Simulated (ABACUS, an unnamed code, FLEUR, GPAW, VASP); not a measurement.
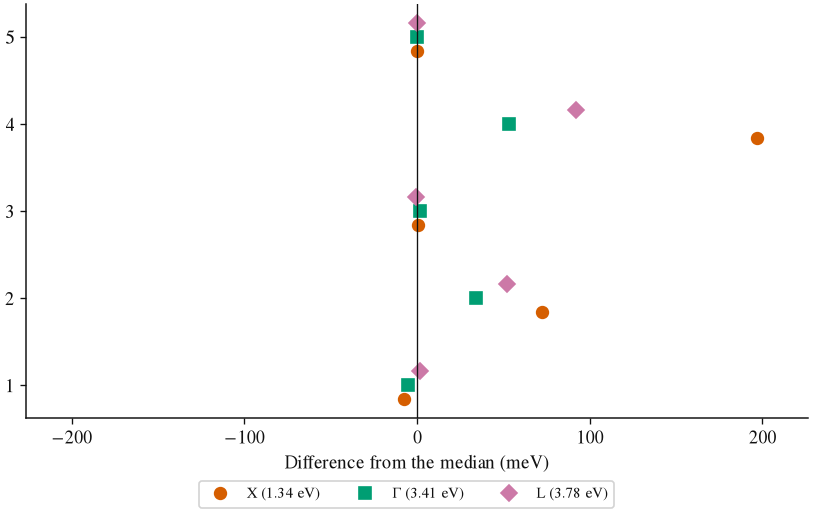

Lowest conduction level at each named k point, counted from the valence-band top at Γ, for zincblende BP, space group F-43m (No. 216), 2 atoms in the primitive cell; cubic a = 4.538 Å. Five programs ran PBE (no spin polarisation, no spin-orbit coupling) on the same cell and 10×10×10 k mesh. The plot shows each result less the median of the plane-wave and all-electron runs, which the legend gives. The smallest gap over all k points computed is less than these values: 1.24 eV in VASP, from the valence top at Γ to the conduction bottom at a point off the named ones.

### The programs are ABACUS LCAO, unnamed-code LAPW, FLEUR, GPAW LCAO and VASP. Which number lies farthest out, and which program is it likely to be?

Number 4, off by +197 meV at X; it is GPAW LCAO (local basis). The numbers: 1 VASP; 2 ABACUS LCAO; 3 FLEUR; 4 GPAW LCAO; 5 unnamed-code LAPW.

The plane-wave and all-electron programs (VASP, unnamed-code LAPW and FLEUR) agree within 9 meV at these points. ABACUS LCAO departs by up to +72 meV (at X) and GPAW LCAO departs by up to +197 meV (at X).

| program | kind | valence electrons | X (eV) | Γ (eV) | L (eV) |
| --- | --- | --- | --- | --- | --- |
| VASP | plane waves | 8 | 1.332 | 3.401 | 3.781 |
| ABACUS LCAO | local basis | 8 | 1.412 | 3.441 | 3.832 |
| FLEUR | all-electron | – | 1.340 | 3.408 | 3.779 |
| GPAW LCAO | local basis | 8 | 1.537 | 3.460 | 3.872 |
| unnamed-code LAPW | all-electron | – | 1.340 | 3.407 | 3.780 |

Settings. VASP PAW PBE potentials, release 64 (P, B), 520 eV cutoff, Fermi-Dirac smearing of 0.05 eV (VASP 6.6.1). PseudoDojo NC SR 0.4.1 PBE standard, DZP LCAO (the cutoffs set its grid) basis, Fermi-Dirac smearing of 0.05 eV (ABACUS). all-electron, Fermi-Dirac smearing of 0.05 eV (FLEUR). GPAW PAW data sets (gpaw-data 1.2.1), lcao:dzp basis, Fermi-Dirac smearing of 0.05 eV (GPAW 26.7.0). all-electron LAPW, Fermi-Dirac smearing of 0.05 eV (unnamed code).

LDA, GGA and most meta-GGA functionals understate gaps. ABACUS LCAO and GPAW LCAO: the basis of atomic orbitals isn't converged, which shifts gaps and empty levels. ABACUS LCAO: the atomic orbitals were generated for these runs and aren't a published set.

How long it took:

- VASP: on 1 core of an Intel Xeon Platinum 8488C (Sapphire Rapids), started by `mpirun -np 1 vasp_std > vasp.out`.
- ABACUS: on 4 cores (one MPI rank each) of an Intel Xeon Platinum 8581C (Emerald Rapids), started by `OMP_NUM_THREADS=1 mpirun -np 4 abacus > log`.
- unnamed code: 5.9 s of wall time on 1 thread of an Arm Neoverse V2, started by `dft run input.yaml --threads 1 --pin off --max-ram 3072MiB --backend cpu --events-out ev --progress --plain --runs-dir out`.
- FLEUR: on 1 thread of an Arm Neoverse V1, started by `inpgen -f crystal.txt -profile fastHighL; fleur_MPI`.
- GPAW: on 1 thread of an Intel Xeon at 2.5 GHz (Skylake/Cascade Lake), started by `OMP_NUM_THREADS=1 python run.py`.

Each run was timed once on a host shared with other jobs, which can slow it. A run may also have computed things that aren't shown. The unnamed code was a development build.
